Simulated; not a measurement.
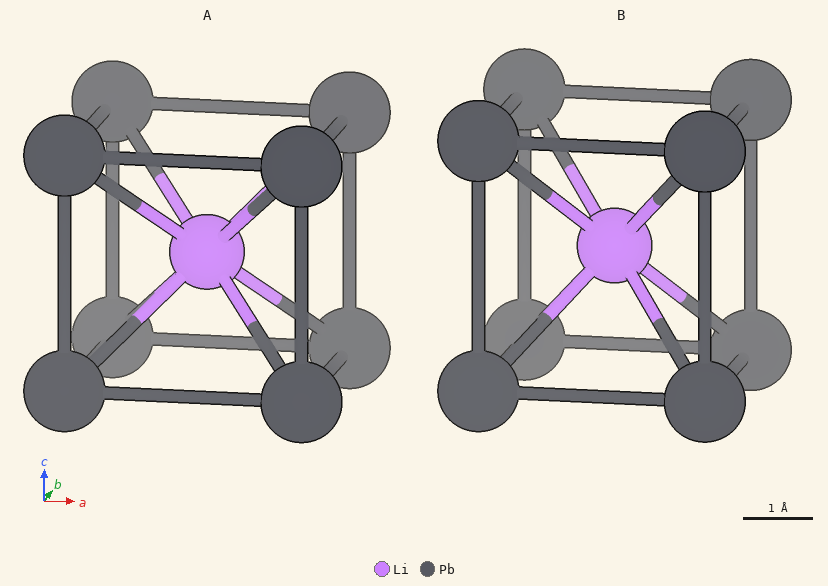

Two geometries of a crystal of LiPb (set up in Pm-3m): one is the relaxed structure, the other was perturbed away from it. Style: ball-and-stick. Shown: the cell of the calculation, slightly off an axis.

Computed with an electronic-structure code, DFT PBEsol, scalar-relativistic, plane waves, PAW. Settings: plane-wave cutoff 420 eV; k-point mesh 14 × 14 × 14; occupations gaussian; smearing width 0.1 eV; no spin polarisation.

> Which is the distorted one, and what does the distortion cost?

Structure B is the perturbed one. Biaxial strain in the a–b plane, −4.5 %, is applied. The c axis and the atoms are relaxed. It costs 15.9 meV per atom. The pressure goes from −0.1 to 1.4 GPa. The principal stresses (compression positive) are 0.0 GPa along c and 2.1 GPa across it. It is metallic before and after. The volume changes by −3.2 %, with a = b 3.515 → 3.357 Å (−4.5 %), c 3.515 → 3.732 Å (+6.2 %). The atoms keep their places relative to the cell (all moves are under 0.005 Å). Among the bonded contacts that change: Pb–Pb 3.515 → 3.357 to 3.732 Å, Li–Pb 3.044 → 3.019 Å. The space group (tolerance 0.01 Å) goes from Pm-3m (No. 221) to P4/mmm (No. 123).

Wall times with 2 atoms in the input, where recorded: PBEsol single point, 3.9 s; PBEsol cell relaxation, 57 s. They ran on one thread of Arm Neoverse V1. The times give a sense of scale, and aren't a controlled comparison. The hosts were shared, and the program was a development build.
